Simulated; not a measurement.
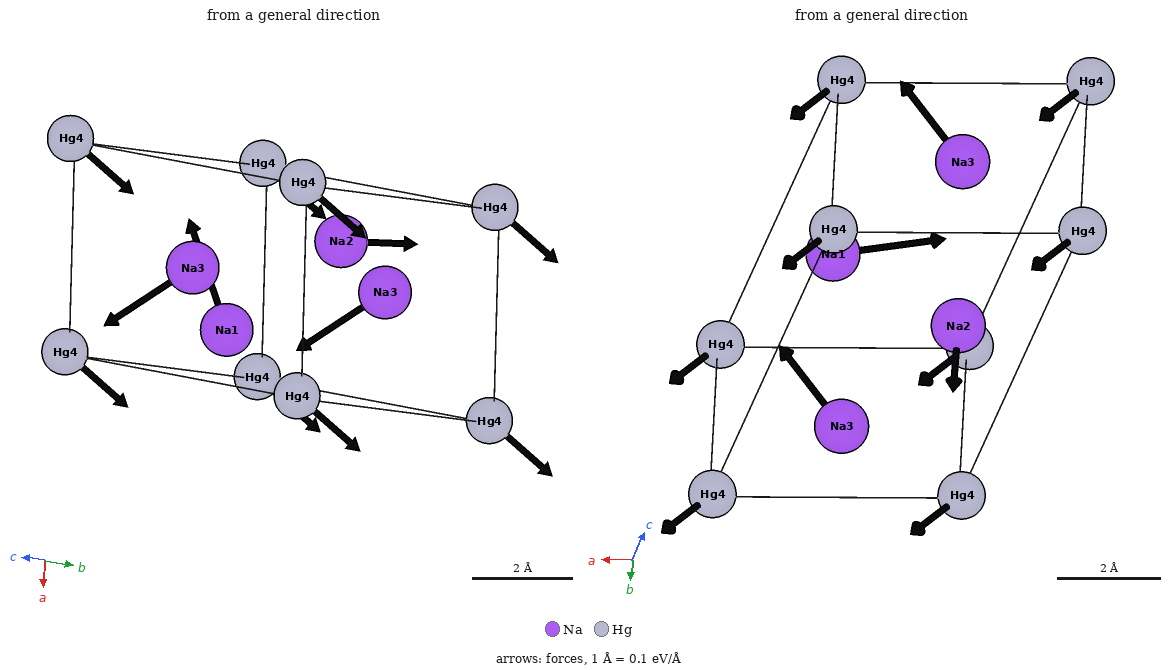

We look at a spheres-only model of the crystal from two general directions. Atoms at the boundary of the cell (the run's own, in a reduced setting) (the box) are drawn once for each face, edge or corner they touch. The arrows are the computed forces on the atoms.

System: Na₃Hg. The calculation used DFT PBE, scalar-relativistic, plane waves, PAW, with plane waves up to 420 eV, k-points about 0.18 Å⁻¹ apart, Gaussian smearing of 0.1 eV, no spin polarisation.

Question: Is this an equilibrium geometry?

Answer: No. The atoms still feel forces of up to about 0.19 eV/Å, above a usual threshold of 0.01 to 0.03 eV/Å.

Question: Give the mean magnitude of the force by element.

Answer: Mean magnitudes: about Na 0.15 eV/Å, Hg 0.13 eV/Å.

The cell started as a structure listed in the Materials Project. The cell was then strained or its atoms displaced on purpose. It went into a calculation with the program.

Cost: the PBE single point behind this (4 atoms in its input) took 43 s (wall time) on one thread (processor not recorded). The program was a development build.
